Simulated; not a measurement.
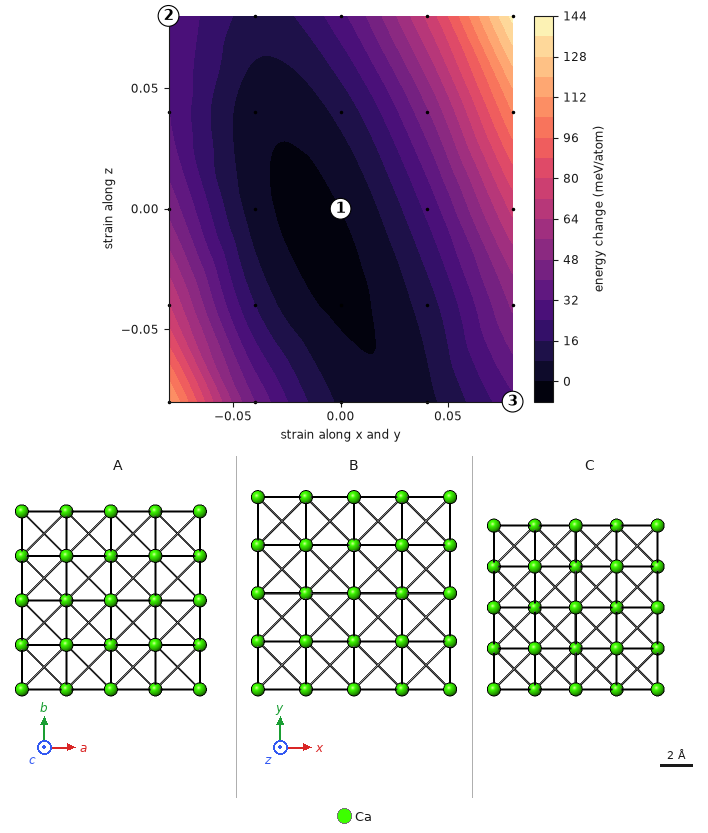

A scan of solid Ca (Fm-3m): the cell is strained equally along x and y and separately along z, with the atoms kept at their fractional coordinates. x, y and z are the Cartesian axes of the input. The map is interpolated between the computed points (dots). The frames are shuffled; each belongs to one numbered point. The picture is a ball-and-stick view of the conventional cell (4 times the calculation's cell), repeated 2 × 2 × 2 with one cell outlined, seen along the c axis. Lengths and directions refer to the drawn axes.

All numbers below come from DFT PBE, scalar-relativistic, plane waves, PAW. Settings: plane-wave cutoff 420 eV; k-point mesh 14 × 14 × 14; occupations gaussian; smearing width 0.15 eV; no spin polarisation. Energies (free energies at the smearing named) are counted from the cell as listed in its source, which wasn't relaxed.

Which frame belongs to which numbered point?

Point 1 is frame A, at (0.000, 0.000) and 0.0 meV/atom; 2 is frame C, at (−0.080, 0.080) and 31.8 meV/atom; 3 is frame B, at (0.080, −0.080) and 29.9 meV/atom. In pairs of (strain along x and y; strain along z): the lowest computed point lies at (0.000, −0.040) (−1.5 meV/atom), the highest at (0.080, 0.080) (138.6 meV/atom). The valley is tilted: raising the in-plane strain is made harder by raising the strain along z. Over the ranges scanned the energy rises more along the first axis, the in-plane strain. The pressure runs from −2.9 GPa at (0.080, 0.080) to 5.3 GPa at (−0.080, −0.080).

Timing: 25 of the runs behind this (PBE single point) needed 1.6 to 7.4 s of wall time each (median 4.7 s), on one thread of Arm Neoverse V1. Launch command: `dft run input.yaml --threads 1 --pin off --max-ram 2560MiB --backend cpu --events-out ev --progress --plain --runs-dir out`. The hosts were shared with other jobs. The program was a development build.
